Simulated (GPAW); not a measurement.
# NiO2 (C2/m) in GPAW: notebook

One crystal, NiO2, is run at these levels: PBEsol, LDA; tasks: single point.

Program: GPAW 26.7.0. These are calculated values, not measurements. Logs are shortened: lines on timing, memory, paths and dates and some standing lists are left out, and cuts for length are marked. The log counts tension as positive stress, the text compression.

## 1. The structure

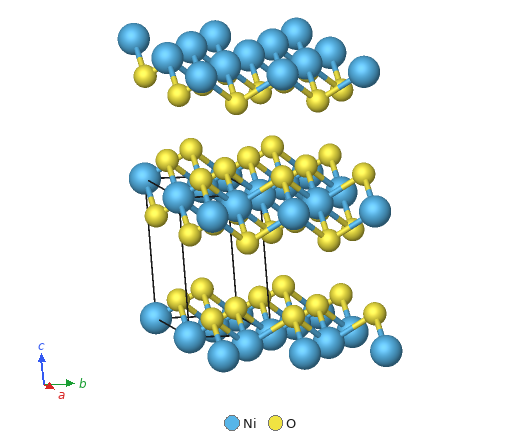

The structure, seen slightly off an axis (nickel blue, oxygen yellow).

## 2. Single point, PBEsol, collinear spin, ferromagnetic start

File run.py:

```python
from ase import Atoms
from ase.dft.bandgap import bandgap
from ase.io import write
from ase.units import GPa
from gpaw import GPAW, PW, setup_paths

setup_paths.insert(0, '.')

atoms = Atoms(['Ni', 'O', 'O'],
              cell=[[2.4377, -1.40705, 0.0],
                    [2.4377, 1.40705, 0.0],
                    [-1.6073222799, 0.0, 4.5253057372]],
              scaled_positions=[[0.0, 0.0, 0.0],
                                [0.262, 0.262, 0.769],
                                [0.738, 0.738, 0.231]],
              pbc=True)
atoms.set_initial_magnetic_moments([2.0, 0.0, 0.0])

calc = GPAW(mode=PW(600),
            xc='PBEsol',
            kpts={'size': (9, 9, 5), 'gamma': True},
            occupations={'name': 'fermi-dirac', 'width': 0.05},
            nbands=26,
            maxiter=120,
            txt='gpaw.txt')
atoms.calc = calc
energy = atoms.get_potential_energy()
forces = atoms.get_forces()
stress = atoms.get_stress()
calc.write('gs.gpw')
write('result.traj', atoms)
print(f'Energy: {energy:.6f} eV')
print('Forces (eV/A):')
print(forces.round(4))
print('Stress (GPa):', (stress / GPa).round(3))
print('Moments:', calc.get_magnetic_moments().round(3))
print('Fermi level:', round(calc.get_fermi_level(), 4), 'eV')
print(f'Gap: {bandgap(calc)[0]:.4f} eV, direct: {bandgap(calc, direct=True)[0]:.4f} eV')
```

Potentials or basis: PAW data sets generated in the run's folder for this functional, pw.

Launch:

```
> gpaw-setup -f PBEsol Ni O
> OMP_NUM_THREADS=1 python run.py
```

gpaw.txt:

```text
__  _  _
 | _ |_)|_||  |
 |__||  | ||/\| - 26.7.0

Input parameters:
  mode=PW(ecut=600.0),
  kpts=MonkhorstPack(size=(9, 9, 5), gamma=True),
  maxiter=120,
  nbands=26,
  occupations=Occupations(name='fermi-dirac', width=0.05),
  xc=XC(name='PBEsol')

Diagonalizing LCAO Hamiltonian
Converting LCAO to pw mode

       O

               O

       Ni

Atoms  # Å, Bohr magnetons
|   | symbol |        x |         y |        z |    initial magnetic moments |
|---|--------|----------|-----------|----------|-----------------------------|
| 0 |     Ni | 0.000000 |  0.000000 | 0.000000 | ( 0.0000,  0.0000,  2.0000) |
| 1 |      O | 0.041324 | -0.000000 | 3.479960 | ( 0.0000,  0.0000,  0.0000) |
| 2 |      O | 3.226754 |  0.000000 | 1.045346 | ( 0.0000,  0.0000,  0.0000) |

Unit cell  # Å
| periodic |         x |         y |        z |  lengths |     angles |
|----------|-----------|-----------|----------|----------|------------|
|      yes |  2.437700 | -1.407050 | 0.000000 | 2.814635 | 106.850594 |
|      yes |  2.437700 |  1.407050 | 0.000000 | 2.814635 | 106.850594 |
|      yes | -1.607322 |  0.000000 | 4.525306 | 4.802278 |  59.987422 |

Number of symmetries: 4
Symmetry operations  # r_c * U_cc + t_c -> r_c
|   | kind |            matrix            |
|---|------|------------------------------|
| 0 |  E   |  1, 0, 0,  0, 1, 0,  0, 0, 1 |
| 1 |  σ   |  0, 1, 0,  1, 0, 0,  0, 0, 1 |
| 2 |  C2  |  0,-1, 0, -1, 0, 0,  0, 0,-1 |
| 3 |  i   | -1, 0, 0,  0,-1, 0,  0, 0,-1 |

BZ-sampling:
  Number of BZ points: 405
  Number of IBZ points: 115

  Monkhorst-Pack size: [9, 9, 5]
  Monkhorst-Pack shift: [0, 0, 0]

K-points  # in reciprocal-cell coordinates
|     |                                coordinates |     weight |
|-----|--------------------------------------------|------------|
|   0 | (  0.00000000,   0.00000000,   0.00000000) | 0.00246914 |
|   1 | (  0.00000000,   0.00000000,   0.20000000) | 0.00493827 |
|   2 | (  0.00000000,   0.00000000,   0.40000000) | 0.00493827 |
|   3 | (  0.11111111,  -0.11111111,   0.00000000) | 0.00493827 |
|   4 | (  0.11111111,  -0.11111111,   0.20000000) | 0.00987654 |
|   5 | (  0.11111111,  -0.11111111,   0.40000000) | 0.00987654 |
|   6 | (  0.11111111,   0.00000000,  -0.40000000) | 0.00987654 |
|   7 | (  0.11111111,   0.00000000,  -0.20000000) | 0.00987654 |
|   8 | (  0.11111111,   0.00000000,   0.00000000) | 0.00987654 |
|   9 | (  0.11111111,   0.00000000,   0.20000000) | 0.00987654 |
| ... |                                            |            |
| 114 | (  0.44444444,   0.44444444,   0.40000000) | 0.00493827 |

Plane wave coefficients: 1057
Cutoff: 600.0 eV

Spin-components: 2 (collinear spins)
Bands:           26
Projectors:      16
Spin-degeneracy: 1
Datatype:        complex128

Parallelization:
  kpt:    1
  domain: 1
  band:   1

Density:
  Valence electrons: 28.0
  Components: 2
  Grid points: [16 16 28]
  Charge: 0.0  # |e|

Potential:
  Grid points: [16 16 28]

species:
  Ni:
    name:    Nickel
    Z:       28.0
    valence: 16
    core:    12
    charge:  0.0  # [|e|]
    compensation charges:
      type: gauss
      rc: 0.36  # [Å]
      lmax: 2
    cutoffs:
      filter: 2.14  # [Å]
      core: 1.98  # [Å]
    projectors
    | kind |    occ | energy [eV] | rcut [Å] |
    |------|--------|-------------|----------|
    |   4s |  2.000 |      -5.661 |    1.164 |
    |   3p |  6.000 |     -71.261 |    1.207 |
    |   4p |  0.000 |      -1.193 |    1.207 |
    |   3d |  8.000 |      -8.901 |    1.138 |
    |    s |        |      21.550 |    1.164 |
    |    d |        |      18.310 |    1.138 |

    Using partial waves for Ni as LCAO basis

  O:
    name:    Oxygen
    Z:       8.0
    valence: 6
    core:    2
    charge:  0.0  # [|e|]
    compensation charges:
      type: gauss
      rc: 0.21  # [Å]
      lmax: 2
    cutoffs:
      filter: 1.17  # [Å]
      core: 0.83  # [Å]
    projectors
    | kind |    occ | energy [eV] | rcut [Å] |
    |------|--------|-------------|----------|
    |   2s |  2.000 |     -23.808 |    0.688 |
    |   2p |  4.000 |      -8.972 |    0.598 |
    |    s |        |       3.404 |    0.688 |
    |    p |        |      18.239 |    0.598 |
    |    d |        |       0.000 |    0.619 |

    Using partial waves for O as LCAO basis

Reference energy: -45400.522703  # eV

eigensolver:
  PPCG
  Converge bands: occupied
  niter=2

density mixing:
  MSR1-Mixer
  Pratt-step length: 0.05
  Maximum mixing coefficient: 0.75
  Old densities: 10
  SVD Regularization: 0.005
  Good broyden scale: 1.0
  Trust region scale: 1.0
  Backstep threshold: 4.0
  History deletion threshold: 6.0
  Fourier metric: weight=20.0, sigma=0.015

occupation numbers:
  Fermi-Dirac:
    width: 0.0500  # eV

poisson solver:
  ecut: 4800.0  # eV

xc functional:
  name: PBEsol with 2 nearest neighbor stencil

convergence criteria:
- Maximum [total energy] change in last 3 cyles: 0.0005 eV / valence electron
- Maximum integral of absolute [dens]ity change: 0.0001 electrons / valence electron
- Maximum integral of absolute [eigenst]ate change: 4e-08 eV^2 / valence electron
maximum number of iterations: 120

SCF iterations
|iter     | |      energy | eigst |  dens |  magmom |
|---------|-|-------------|-------|-------|---------|
|iter:   1| |  -20.934845 | +0.07 |       |  +2.0005|
|iter:   2| |  -20.257394 | -2.15 | -0.85 |  +1.9248|
|iter:   3| |  -20.232048 | -2.30 | -0.92 |  +1.1671|
|iter:   4| |  -20.466307 | -2.77 | -1.20 |  +0.2391|
|iter:   5| |  -20.493521 | -3.21 | -1.59 |  -0.1253|
|iter:   6| |  -20.490264 | -4.20 | -1.87 |  -0.0571|
|iter:   7| |  -20.497479c| -4.35 | -2.19 |  -0.0338|
|iter:   8| |  -20.498070c| -4.92 | -2.71 |  -0.0004|
|iter:   9| |  -20.498096c| -6.13 | -3.18 |  +0.0020|
|iter:  10| |  -20.498098c| -7.12 | -3.74 |  +0.0005|
|iter:  11| |  -20.498098c| -8.31c| -4.31c|  +0.0000|

Converged in 11 steps
Energy contributions relative to reference atoms: (reference = -45400.522703)

Energy contributions:
  Kinetic:           6.322908
  Coulomb:          -8.755027
  Zero:              0.327652
  External:          0.000000
  Xc:              -18.393625
  Entropy:          -0.000014
  Spinorbit:         0.000000
  ----------------------------
  Free energy:     -20.498105
  Extrapolated:    -20.498098

dipole moment: (-6.860136, -0.000000, -9.499228)  # |e|*Ang

Total magnetic moment: (0.000000, 0.000000, 0.000006)

Local magnetic moments
|        x |        y |         z |
|----------|----------|-----------|
| 0.000000 | 0.000000 | -0.000064 |  # Ni   0
| 0.000000 | 0.000000 |  0.000015 |  # O    1
| 0.000000 | 0.000000 |  0.000015 |  # O    2

Fermi level: 3.549
Eigenvalues  # (at kpt = [0.000, 0.000, 0.000])
| band index |      eig [eV] | occ [0-1] |      eig [eV] | occ [0-1] |
|------------|---------------|-----------|---------------|-----------|
|          0 |       -61.126 |     1.000 |       -61.126 |     1.000 |
|        ... |               |           |               |           |
|          6 |        -1.637 |     1.000 |        -1.637 |     1.000 |
|          7 |        -1.557 |     1.000 |        -1.557 |     1.000 |
|          8 |         1.206 |     1.000 |         1.206 |     1.000 |
|          9 |         1.247 |     1.000 |         1.247 |     1.000 |
|         10 |         2.250 |     1.000 |         2.250 |     1.000 |
|         11 |         2.319 |     1.000 |         2.319 |     1.000 |
|         12 |         2.534 |     1.000 |         2.534 |     1.000 |
|         13 |         2.652 |     1.000 |         2.652 |     1.000 |
|         14 |         4.982 |     0.000 |         4.982 |     0.000 |
|         15 |         5.100 |     0.000 |         5.100 |     0.000 |
|         16 |        10.250 |     0.000 |        10.250 |     0.000 |
|         17 |        13.772 |     0.000 |        13.772 |     0.000 |
|         18 |        18.416 |     0.000 |        18.416 |     0.000 |
|         19 |        22.247 |     0.000 |        22.247 |     0.000 |
|         20 |        22.416 |     0.000 |        22.416 |     0.000 |
|         21 |        26.286 |     0.000 |        26.286 |     0.000 |
|        ... |               |           |               |           |
|         25 |        29.504 |     0.000 |        29.504 |     0.000 |

Gap: 0.831 eV
Transition (v -> c):
  (s=0, k=33, n=13, [0.22, 0.11, 0.40]) -> (s=1, k=34, n=14, [0.22, 0.22, -0.40])
Direct/indirect transitions are different
Direct gap: 0.878 eV
Transition at: (s=0->1, k=34, n=13, [0.22, 0.22, -0.40])

Forces  # eV/Ang
|        x |       y |        z |
|----------|---------|----------|
|  0.00000 | 0.00000 |  0.00000 |  # Ni   0
| -0.21953 | 0.00000 |  1.87346 |  # O    1
|  0.21953 | 0.00000 | -1.87346 |  # O    2

Stress tensor  # eV/Ang^3
|         x |         y |         z |
|-----------|-----------|-----------|
|  0.116144 |  0.000000 | -0.014245 |
|  0.000000 |  0.107532 | -0.000000 |
| -0.014245 | -0.000000 |  0.151950 |

# Writing to gs.gpw (mode='')
```

Wall time 95 s (1 thread of Arm Neoverse V2, shared host); peak memory 0.27 GiB.

What came out:

```yaml
Free_energy: -20.4981 eV
Pressure: -20.1 GPa
Largest_force: 1.886 eV/Å
Band_gap_on_the_k_mesh: 0.83 eV, indirect (least direct gap 0.88 eV)
Net_moment: 0.00 μB per cell
```

Forces in eV/Å, atoms in the order of the input:
```
Ni   0.000  0.000  0.000
O   -0.220  0.000  1.873
O    0.220  0.000 -1.873
```

Caveat: the cutoff is short for stress and forces, so pressures can be off by a GPa or more; the starting moments collapsed, and a magnetic state may lie lower; the stock nickel data set gives pressures a few GPa off other programs; so large a pressure means that the cell lies far from this level's equilibrium, or that cutoff or potentials fall short; an odd mesh through Γ misses points on the zone boundary, where band edges often lie.

## 3. Single point, LDA, collinear spin, ferromagnetic start

run.py: that of step 2 with these lines changed.

```diff
@@ -4,5 +4,3 @@
 from ase.units import GPa
-from gpaw import GPAW, PW, setup_paths
-
-setup_paths.insert(0, '.')
+from gpaw import GPAW, PW
 
@@ -19,3 +17,3 @@
 calc = GPAW(mode=PW(600),
-            xc='PBEsol',
+            xc='LDA',
             kpts={'size': (9, 9, 5), 'gamma': True},
```

Potentials or basis: the program's PAW data sets (release 1.2.1) made for this functional, pw.

Launch:

```
> OMP_NUM_THREADS=1 python run.py
```

gpaw.txt:

```text
__  _  _
 | _ |_)|_||  |
 |__||  | ||/\| - 26.7.0

Input parameters:
  mode=PW(ecut=600.0),
  kpts=MonkhorstPack(size=(9, 9, 5), gamma=True),
  maxiter=120,
  nbands=26,
  occupations=Occupations(name='fermi-dirac', width=0.05),
  xc=XC(name='LDA')

Diagonalizing LCAO Hamiltonian
Converting LCAO to pw mode

       O

               O

       Ni

Atoms  # Å, Bohr magnetons
|   | symbol |        x |         y |        z |    initial magnetic moments |
|---|--------|----------|-----------|----------|-----------------------------|
| 0 |     Ni | 0.000000 |  0.000000 | 0.000000 | ( 0.0000,  0.0000,  2.0000) |
| 1 |      O | 0.041324 | -0.000000 | 3.479960 | ( 0.0000,  0.0000,  0.0000) |
[... 186 lines left out ...]
| 0.000000 | 0.000000 | -0.000004 |  # Ni   0
| 0.000000 | 0.000000 |  0.000005 |  # O    1
| 0.000000 | 0.000000 |  0.000005 |  # O    2

Fermi level: 3.261
Eigenvalues  # (at kpt = [0.000, 0.000, 0.000])
| band index |      eig [eV] | occ [0-1] |      eig [eV] | occ [0-1] |
|------------|---------------|-----------|---------------|-----------|
|          0 |       -61.163 |     1.000 |       -61.163 |     1.000 |
|        ... |               |           |               |           |
|          6 |        -1.952 |     1.000 |        -1.952 |     1.000 |
|          7 |        -1.869 |     1.000 |        -1.869 |     1.000 |
|          8 |         0.945 |     1.000 |         0.945 |     1.000 |
|          9 |         0.986 |     1.000 |         0.986 |     1.000 |
|         10 |         1.956 |     1.000 |         1.956 |     1.000 |
|         11 |         2.026 |     1.000 |         2.026 |     1.000 |
[... 8 lines left out ...]
|         20 |        22.041 |     0.000 |        22.041 |     0.000 |
|         21 |        25.974 |     0.000 |        25.974 |     0.000 |
|        ... |               |           |               |           |
|         25 |        29.021 |     0.000 |        29.021 |     0.000 |

Gap: 0.772 eV
Transition (v -> c):
  (s=1, k=33, n=13, [0.22, 0.11, 0.40]) -> (s=1, k=34, n=14, [0.22, 0.22, -0.40])
Direct/indirect transitions are different
Direct gap: 0.824 eV
Transition at: (s=1, k=34, n=13, [0.22, 0.22, -0.40])

Forces  # eV/Ang
|        x |       y |        z |
|----------|---------|----------|
|  0.00000 | 0.00000 |  0.00000 |  # Ni   0
| -0.19858 | 0.00000 |  2.31884 |  # O    1
|  0.19858 | 0.00000 | -2.31884 |  # O    2

Stress tensor  # eV/Ang^3
|         x |         y |         z |
|-----------|-----------|-----------|
|  0.165873 |  0.000000 | -0.012856 |
|  0.000000 |  0.160435 | -0.000000 |
| -0.012856 | -0.000000 |  0.200749 |

# Writing to gs.gpw (mode='')
```

stdout:

```text
Energy: -21.902669 eV
Forces (eV/A):
[[ 0.      0.      0.    ]
 [-0.1986  0.      2.3188]
 [ 0.1986  0.     -2.3188]]
Stress (GPa): [26.576 25.705 32.163 -0.    -2.06   0.   ]
Moments: [-0.  0.  0.]
Fermi level: 3.2612 eV
Gap: 0.7717 eV, direct: 0.8242 eV
```

Run time: 91 s. Hardware: 1 thread of Arm Neoverse V2, shared host; peak memory 0.27 GiB.

Results:

```yaml
Free_energy: -21.9027 eV
Pressure: -28.1 GPa
Largest_force: 2.327 eV/Å
Band_gap_on_the_k_mesh: 0.77 eV, indirect (least direct gap 0.82 eV)
Net_moment: 0.00 μB per cell
```

Forces in eV/Å, atoms in the order of the input:
```
Ni   0.000  0.000  0.000
O   -0.199  0.000  2.319
O    0.199  0.000 -2.319
```

Caveat: the cutoff is short for stress and forces, so pressures can be off by a GPa or more; the starting moments collapsed, and a magnetic state may lie lower; the stock nickel data set gives pressures a few GPa off other programs; a pressure of tens of GPa on the cell as given is suspect, and the run, the potentials or the cell itself is likely at fault; an odd mesh through Γ misses points on the zone boundary, where band edges often lie. As with any semilocal functional, this LDA gap is likely too small.
